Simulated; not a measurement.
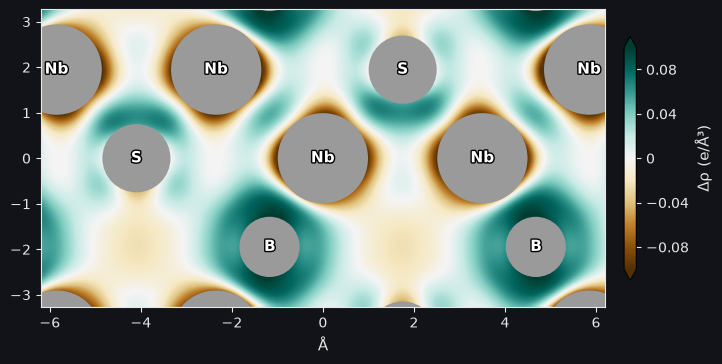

Nb2BS. Density of the crystal less the sum of free-atom densities: a map on the (110) plane of the conventional cell, with grey discs over the atomic cores. Cores are masked to 1.0 Å (Nb), 0.7 Å (B) and 0.7 Å (S).

Space group P6_3/mmc; the calculation finds a residual pressure of about −8 GPa at this fixed cell. The cell comes from a database of computed structures, not from a measurement.

Method: DFT PBEsol, scalar-relativistic, plane waves, PAW.

In a PAW calculation such maps are meaningful between the atoms, not at the nuclei.

```yaml
crystal:
  lattice:
    - [3.37301, 0.00000, 0.00000]
    - [-1.68650, 2.92111, 0.00000]
    - [0.00000, 0.00000, 11.69780]
  atoms:
    - { symbol: Nb, position: [0.33333, 0.66667, 0.10022] }
    - { symbol: Nb, position: [0.66667, 0.33333, 0.60022] }
    - { symbol: Nb, position: [0.66667, 0.33333, 0.89978] }
    - { symbol: Nb, position: [0.33333, 0.66667, 0.39978] }
    - { symbol: B, position: [0.00000, 0.00000, 0.00000] }
    - { symbol: B, position: [0.00000, 0.00000, 0.50000] }
    - { symbol: S, position: [0.33333, 0.66667, 0.75000] }
    - { symbol: S, position: [0.66667, 0.33333, 0.25000] }
```

Read the map: where is density gained and where lost?

Answer. B–Nb (2.27 Å): Δρ is +0.03 e/Å³ at the midpoint (close to a masked core, so read it with care).
Nb–S (2.62 Å): Δρ is +0.03 e/Å³ at the midpoint.
Nb–Nb (3.05 Å): Δρ is +0.05 e/Å³ at the midpoint.
Over the whole cell, outside the masked cores, the largest gain lies at the edge of the masked core of B, and the largest loss lies at the edge of the masked core of Nb.
In all about 0.29 e an atom is rearranged against the free atoms.
Bader charges: Nb +1.30, B −1.47 and S −1.14 e.

Metal or insulator at this level?

Answer. It is a metal at this level of theory.

The run behind this (8 atoms in its input) took 32 s (wall time) on 2 threads of Arm Neoverse V1, with a peak memory of 0.43 GiB. Launch command: `dft run input.yaml --threads 2 --pin off --max-ram 4096MiB --backend cpu --events-out ev --progress --plain --runs-dir out`. The host was shared, so the time is rough. The program was a development build.
